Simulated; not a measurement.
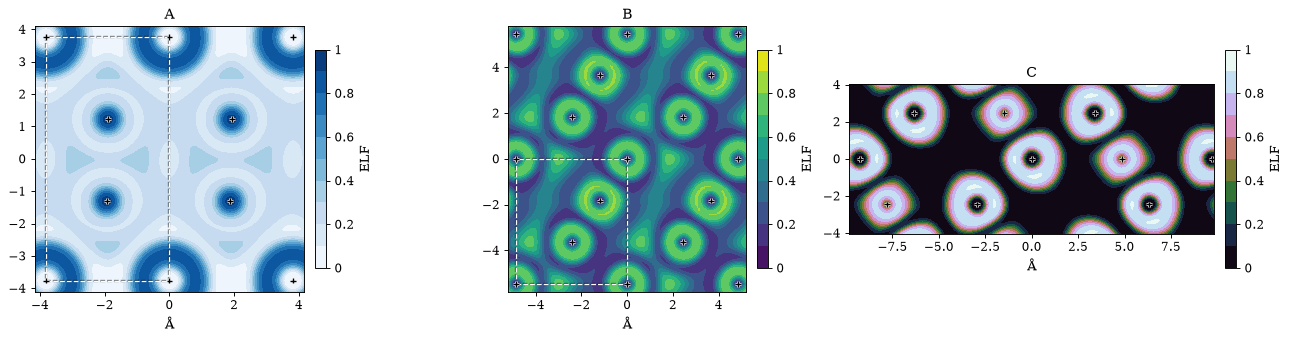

The electron localisation function of 3 systems, each on a plane through atoms (crosses mark nuclei in the plane).

The calculation used Kohn-Sham DFT of a periodic cell, PBE, built-in PAW.

System 1: LaCu₂, the (011) plane of the conventional cell. Space group P1; changed on purpose from its base cell (atoms moved at random by about 0.05 A).

System 2: Nb₂N, the (110) plane of the conventional cell. Space group P-3m1; a cell that goes back to a database of computed crystals (as listed there, or changed since), not necessarily the ambient phase; computed pressure about −3 GPa in this cell.

System 3: Cs₂O, the (110) plane of the conventional cell. Space group R-3m.

```
Cs O
1.0
     4.25600    0.00000    0.00000
    -2.12800    3.68580    0.00000
     0.00000    0.00000   18.99000
Cs O
6 3
Direct
  0.66667 0.33333 0.07733
  0.33333 0.66667 0.41067
  0.00000 0.00000 0.74400
  0.00000 0.00000 0.25600
  0.66667 0.33333 0.58933
  0.33333 0.66667 0.92267
  0.00000 0.00000 0.00000
  0.66667 0.33333 0.33333
  0.33333 0.66667 0.66667
```

### Match each panel to its system.

Panel A is system 1, LaCu₂: the plane holds La and Cu. La–Cu (3.09 Å): the ELF is about 0.15 at the midpoint: no localised pair shows between them. Panel B is system 2, Nb₂N: the plane holds Nb and N. Nb–N (2.18 Å): the ELF peaks at about 0.80 in the valence shell of N, 0.6 Å from its nucleus, and drops to about 0.20 between the two atoms; no shared electron pair shows on this line. Panel C is system 3, Cs₂O: the plane holds Cs and O. Cs–O (2.86 Å): the ELF is about 0.15 at the midpoint (an ionic contact with no shared pair).

Run times: 3 timed runs behind this (PBE single point; inputs of 3 atoms) took 2 to 20 s of wall time each, on 2 threads of Intel Xeon at 2.7 GHz. Launch command: `dft run input.yaml --threads 2 --pin off --max-ram 5120MiB --backend cpu --events-out ev --progress --plain --runs-dir out`. The hosts were shared, and the program was a development build.
